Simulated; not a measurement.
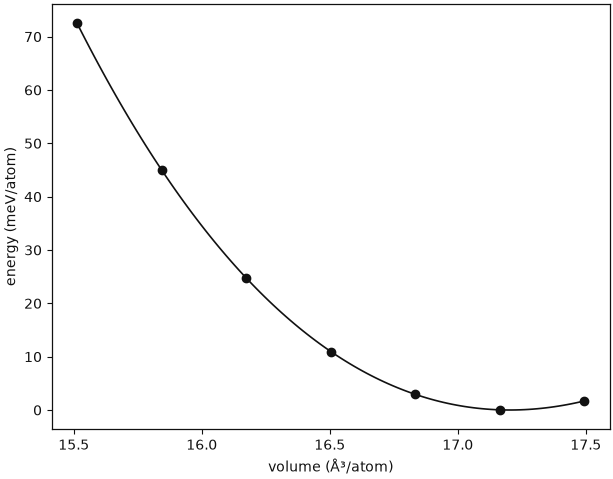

The plot gives the computed energy against volume for MnAu, space group Pm-3m (No. 221).

Starting cell:
```
Au Mn
1.0
     3.20776    0.00000    0.00000
     0.00000    3.20776    0.00000
     0.00000    0.00000    3.20776
Au Mn
1 1
Direct
  0.00000 0.00000 0.00000
  0.50000 0.50000 0.50000
```

Method: plane-wave DFT, collinear spins; energies at scaled volumes of the given cell, shape and fractions fixed, counted from the fit's minimum, third-order Birch-Murnaghan fit. Level: HSE06, collinear spin, no spin-orbit coupling.

k mesh 6×6×6; occupations Fermi–Dirac; smearing width 0.05 eV; potentials built-in PAW; wave cutoff 420 eV; density cutoff 1680 eV.

From this curve and the settings, what does the calculation give for the pressure at the same points?

The pressure falls from 15.18 GPa at volume 15.51 Å³/atom to −1.83 GPa at 17.49 Å³/atom, and changes sign near 17.20 Å³/atom.

| volume (Å³/atom) | pressure (GPa) |
| --- | --- |
| 15.51 | 15.18 |
| 15.84 | 11.50 |
| 16.17 | 8.19 |
| 16.50 | 5.22 |
| 16.83 | 2.58 |
| 17.16 | 0.25 |
| 17.49 | −1.83 |

Keep in mind: spin-orbit coupling left out, heavy elements; state may lie high.

Cost: a run of the HSE06 equation of state behind this (2 atoms in its input) took 3.5 min (wall time) on 2 threads of AMD EPYC 7R13 (Zen 3). The host was shared, and the program was a development build.
